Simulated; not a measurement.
Given this structure:

```
CELL_PARAMETERS angstrom
2.77608 0.00000 0.00000
-1.38804 2.40416 0.00000
0.00000 0.00000 6.96867
ATOMIC_POSITIONS crystal
Al 0.00000 0.00000 0.77795
Al 0.00000 0.00000 0.22205
O 0.33333 0.66667 0.69945
O 0.66667 0.33333 0.30055
O 0.00000 0.00000 0.00000
```

Summarise the structure in words.

Answer. The stoichiometry is Al2O3. It belongs to space group P-3m1 (No. 164) and has a primitive hexagonal lattice. One cell contains 2 Al, 3 O, 5 atoms in all. About every Al there are four O in a distorted tetrahedral arrangement at 1.55 to 1.69 Å. O takes two kinds of site: 2d with three Al in a trigonal pyramidal arrangement at 1.69 Å; 1a with two Al in a linear arrangement at 1.55 Å. The contacts within bonding distance build Al2O3 layers parallel to (001).

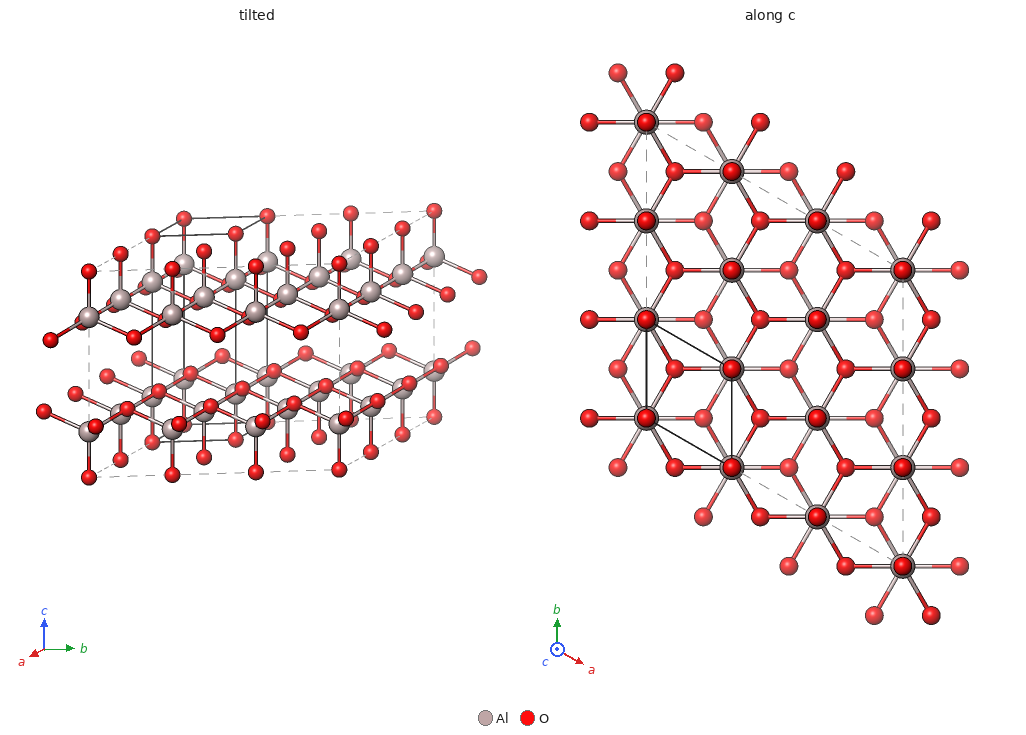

The image is a ball-and-stick drawing of a crystal, viewed slightly off an axis and along the c axis. Solid lines give the conventional unit cell, repeated here 3×3×1 times. Some atoms of the next cells are drawn as well.

It goes back to a structure listed in the Materials Project. The cell was then strained or its atoms displaced on purpose. It was run through an electronic-structure code as a DFT input.

At this level of theory the run's own cell isn't at rest (compressed, at 59 GPa and forces up to 2.9 eV/Å), so its distances can differ from those at equilibrium, the more so the softer the solid.

The r2SCAN single point behind this (5 atoms in its input) took 10 s (wall time) on one thread of Intel Xeon at 2.7 GHz, with a peak memory of 0.49 GiB. Command: `dft run input.yaml --threads 1 --pin off --max-ram 2560MiB --backend cpu --events-out ev --progress --plain --runs-dir out`. The host was shared with other jobs. The program was a development build.
